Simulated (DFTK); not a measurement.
# CsH (Fm-3m) in DFTK: equation of state

Aim: energy against volume of CsH in PBEsol, for its equilibrium volume and stiffness.

Program: DFTK 0.8.2. These are calculated values, not measurements. Logs are shortened: lines on timing, memory, paths and dates and some standing lists are left out, and cuts for length are marked.

## 1. Starting point

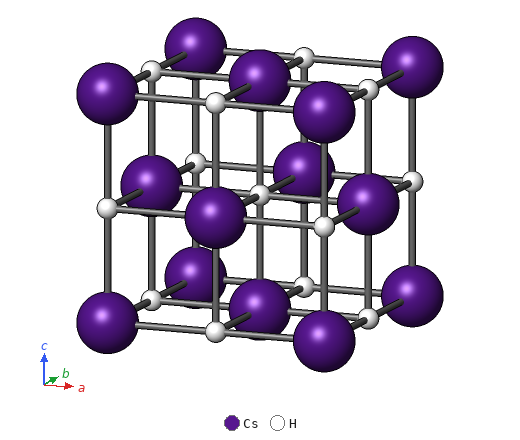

The structure, seen slightly off an axis (caesium purple, hydrogen white).

## 2. Equation of state, PBEsol

run.jl reads:

```julia
using DFTK
using PseudoPotentialData
using Unitful, UnitfulAtomic
using LinearAlgebra, Printf
include("save.jl")
disable_threading()

# lattice vectors are the columns
lattice = austrip(1u"Å") * [           0.0          3.188          3.188;
                    3.188            0.0          3.188;
                    3.188          3.188            0.0]
symbols   = [:Cs, :H]
positions = [[0.0, 0.0, 0.0],
             [0.5, 0.5, 0.5]]
pseudopotentials = PseudoFamily("dojo.nc.sr.pbesol.v0_4_1.standard.upf")
elements = Dict(s => ElementPsp(s, pseudopotentials) for s in unique(symbols))
atoms    = [elements[s] for s in symbols]

build_model(lattice, positions; symmetries=true) =
    model_DFT(lattice, atoms, positions;
              functionals=PBEsol(),
              temperature=austrip(0.05u"eV"),
              smearing=Smearing.FermiDirac(),
              symmetries)
Ecut  = 36.0  # hartree
kgrid = [7, 7, 7]
tol   = 1e-6
to_GPa = ustrip(uconvert(u"GPa", 1u"hartree/bohr^3"))

results["points"] = []
for scale in [0.94, 0.96, 0.98, 1.0, 1.02, 1.04, 1.06]
    println("\n=== scale = ", scale)
    model = build_model(cbrt(scale) * lattice, positions)
    basis = PlaneWaveBasis(model; Ecut, kgrid)
    t0 = time()
    scfres = self_consistent_field(basis;
                                   tol,
                                   nbandsalg=AdaptiveBands(model; n_bands_converge=10))
    seconds = time() - t0
    @printf "SCF: %d iterations, %.1f s\n" scfres.n_iter seconds
    forces = compute_forces_cart(scfres)
    stress = compute_stresses_cart(scfres)
    @printf "V = %.5f Å^3  F = %.8f Ha  max force = %.5f eV/Å  p = %.4f GPa\n" ustrip(auconvert(u"Å^3", model.unit_cell_volume)) scfres.energies.total ustrip(auconvert(u"eV/Å", maximum(norm, forces))) (-tr(stress) / 3 * to_GPa)
    push!(results["points"], save_scf!(scfres; forces, stress, d=Dict{String,Any}("seconds" => seconds, "n_matvec" => get(scfres, :n_matvec, 0))))
end

# third-order Birch-Murnaghan fit in x = V^(-2/3)
V = [0.94, 0.96, 0.98, 1.0, 1.02, 1.04, 1.06] * abs(det(lattice))
E = [p["total"] for p in results["points"]]
x = V .^ (-2 / 3)
c = [x .^ 0 x x .^ 2 x .^ 3] \ E
Δ = c[3]^2 - 3c[2] * c[4]
if Δ > 0
    x0 = (-c[3] + sqrt(Δ)) / 3c[4]
    B0 = 4 / 9 * x0^(7 / 2) * (2c[3] + 6c[4] * x0)
    @printf "V0 = %.4f Å^3  B0 = %.2f GPa\n" ustrip(auconvert(u"Å^3", x0^(-3 / 2))) B0 * to_GPa
end
```

Potentials or basis: dojo.nc.sr.pbesol.v0_4_1.standard.upf (PBEsol).

Launch:

```bash
> julia --threads=1 run.jl  # save.jl only writes the numbers to a file and isn't shown; printed stress counts tension as positive; times include loading and compiling
```

What it wrote:

```text
=== scale = 0.94
n     Energy            log10(ΔE)   log10(Δρ)   Diag   Δtime
---   ---------------   ---------   ---------   ----   ------
  1   -23.91725279591                   -0.80    6.3    3.57s
  2   -23.95599238607       -1.41       -1.32    2.0    2.11s
  3   -23.95863628724       -2.58       -1.70    4.4    2.51s
  4   -23.95906833152       -3.36       -2.50    2.0    1.84s
  5   -23.95909009508       -4.66       -2.95    4.2    2.51s
  6   -23.95909114054       -5.98       -3.83    3.8    2.17s
  7   -23.95909120761       -7.17       -4.20    5.0    2.81s
  8   -23.95909121377       -8.21       -5.04    2.2    1.32s
  9   -23.95909121392       -9.80       -5.33    4.9    2.71s
 10   -23.95909121395      -10.60       -5.83    2.1    1.83s
[... 53 further cycles ...]
  1   -23.91451675117                   -0.80    5.8    2.75s
  2   -23.95504534068       -1.39       -1.33    2.1    1.92s
  3   -23.95766228922       -2.58       -1.70    4.2    2.53s
  4   -23.95814716973       -3.31       -2.46    2.0    1.87s
  5   -23.95817307816       -4.59       -2.97    4.3    2.66s
  6   -23.95817437813       -5.89       -3.78    4.0    2.33s
  7   -23.95817445702       -7.10       -4.30    4.7    2.83s
  8   -23.95817446158       -8.34       -5.24    3.4    2.19s
  9   -23.95817446170       -9.93       -5.45    5.0    2.97s
 10   -23.95817446171      -10.84       -6.22    2.0    1.85s
SCF: 10 iterations, 24.7 s
V = 68.68957 Å^3  F = -23.95817446 Ha  max force = 0.00000 eV/Å  p = -0.9598 GPa
V0 = 61.0520 Å^3  B0 = 10.09 GPa
```

Run time: 7 min. Hardware: 1 thread of AMD EPYC 9R45 (Zen 5), shared host; peak memory 1.8 GiB.

Results:

| Property | Result |
| --- | --- |
| Equilibrium volume | 30.53 Å³/atom (rough: see the caveat) |
| Bulk modulus | 10.1 GPa (rough) |

Energy against volume, from the lowest point:
```csv
volume (Å³/atom),energy (meV/atom)
30.457,0.00
31.105,0.33
31.753,1.45
32.401,3.29
33.049,5.78
33.697,8.86
34.345,12.47
```

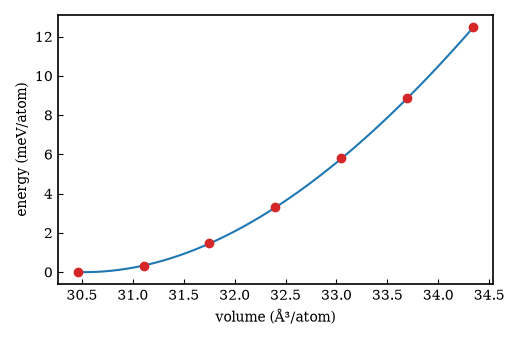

Energy against volume with the fitted curve.

Caveat: the fit and the pressures disagree, or the minimum lies at the end of the range.

## 3. Single point, PBEsol, 30.46 Å³/atom (volume scaled by 0.94)

run.jl is that of step 2.

Potentials or basis: dojo.nc.sr.pbesol.v0_4_1.standard.upf (PBEsol).

Launch:

```bash
> julia --threads=1 run.jl  # one pass of the loop, scale = 0.94; save.jl only writes the numbers to a file and isn't shown; printed stress counts tension as positive; times include loading and compiling
```

Wall time 27 s (1 thread of AMD EPYC 9R45 (Zen 5), shared host).

The run converged. Its results:

| Item | Value |
| --- | --- |
| Free energy | -651.9601 eV |
| Pressure | 0.0 GPa |
| Band gap on the k mesh | 2.34 eV, direct |

Caveat: spin-orbit coupling is left out, which moves the levels of the heavy elements; an odd mesh through Γ misses points on the zone boundary, where band edges often lie.

## 4. Single point, PBEsol, 31.10 Å³/atom (volume scaled by 0.96)

run.jl is that of step 3.

Launch:

```bash
> julia --threads=1 run.jl  # one pass of the loop, scale = 0.96; save.jl only writes the numbers to a file and isn't shown; printed stress counts tension as positive; times include loading and compiling
```

Wall time 25 s (1 thread of AMD EPYC 9R45 (Zen 5), shared host).

It converged, with:

* Free energy: -651.9594 eV
* Pressure: -0.2 GPa
* Band gap on the k mesh: 2.37 eV, direct

Caveat: spin-orbit coupling is left out, which moves the levels of the heavy elements; an odd mesh through Γ misses points on the zone boundary, where band edges often lie.

## 5. Single point, PBEsol, 31.75 Å³/atom (volume scaled by 0.98)

run.jl is that of step 4.

Launch:

```bash
> julia --threads=1 run.jl  # one pass of the loop, scale = 0.98; save.jl only writes the numbers to a file and isn't shown; printed stress counts tension as positive; times include loading and compiling
```

Run time: 25 s. Hardware: 1 thread of AMD EPYC 9R45 (Zen 5), shared host.

The run converged. Its results:

```yaml
Free_energy: -651.9572 eV
Pressure: -0.4 GPa
Band_gap_on_the_k_mesh: 2.39 eV, direct
```

Caveat: spin-orbit coupling is left out, which moves the levels of the heavy elements; an odd mesh through Γ misses points on the zone boundary, where band edges often lie.

## 6. Single point, PBEsol, 32.40 Å³/atom

run.jl is that of step 5.

Potentials or basis: dojo.nc.sr.pbesol.v0_4_1.standard.upf (PBEsol).

Launch:

```bash
> julia --threads=1 run.jl  # one pass of the loop, scale = 1.0; save.jl only writes the numbers to a file and isn't shown; printed stress counts tension as positive; times include loading and compiling
```

Run time: 25 s. Hardware: 1 thread of AMD EPYC 9R45 (Zen 5), shared host.

It converged, with:

| Quantity | Value |
| --- | --- |
| Free energy | -651.9535 eV |
| Pressure | -0.5 GPa |
| Band gap on the k mesh | 2.41 eV, direct |

Caveat: spin-orbit coupling is left out, which moves the levels of the heavy elements; an odd mesh through Γ misses points on the zone boundary, where band edges often lie.

## 7. Single point, PBEsol, 33.05 Å³/atom (volume scaled by 1.02)

run.jl is that of step 6.

Launch:

```bash
> julia --threads=1 run.jl  # one pass of the loop, scale = 1.02; save.jl only writes the numbers to a file and isn't shown; printed stress counts tension as positive; times include loading and compiling
```

Run time: 25 s. Hardware: 1 thread of AMD EPYC 9R45 (Zen 5), shared host.

The run converged. Its results:

```yaml
Free_energy: -651.9485 eV
Pressure: -0.7 GPa
Band_gap_on_the_k_mesh: 2.43 eV, direct
```

Caveat: spin-orbit coupling is left out, which moves the levels of the heavy elements; an odd mesh through Γ misses points on the zone boundary, where band edges often lie.

## 8. Single point, PBEsol, 33.70 Å³/atom (volume scaled by 1.04)

run.jl is that of step 7.

Launch:

```bash
> julia --threads=1 run.jl  # one pass of the loop, scale = 1.04; save.jl only writes the numbers to a file and isn't shown; printed stress counts tension as positive; times include loading and compiling
```

It took 25 s on 1 thread of AMD EPYC 9R45 (Zen 5), shared host.

The run converged. Its results:

* Free energy: -651.9424 eV
* Pressure: -0.8 GPa
* Band gap on the k mesh: 2.45 eV, direct

Caveat: spin-orbit coupling is left out, which moves the levels of the heavy elements; an odd mesh through Γ misses points on the zone boundary, where band edges often lie.

## 9. Single point, PBEsol, 34.34 Å³/atom (volume scaled by 1.06)

run.jl is that of step 8.

Potentials or basis: dojo.nc.sr.pbesol.v0_4_1.standard.upf (PBEsol).

Launch:

```bash
> julia --threads=1 run.jl  # one pass of the loop, scale = 1.06; save.jl only writes the numbers to a file and isn't shown; printed stress counts tension as positive; times include loading and compiling
```

Run time: 25 s. Hardware: 1 thread of AMD EPYC 9R45 (Zen 5), shared host.

Results (log left out):

```
Free energy            : -651.9351 eV
Pressure               : -1.0 GPa
Band gap on the k mesh : 2.46 eV, direct
```

Caveat: spin-orbit coupling is left out, which moves the levels of the heavy elements; an odd mesh through Γ misses points on the zone boundary, where band edges often lie.
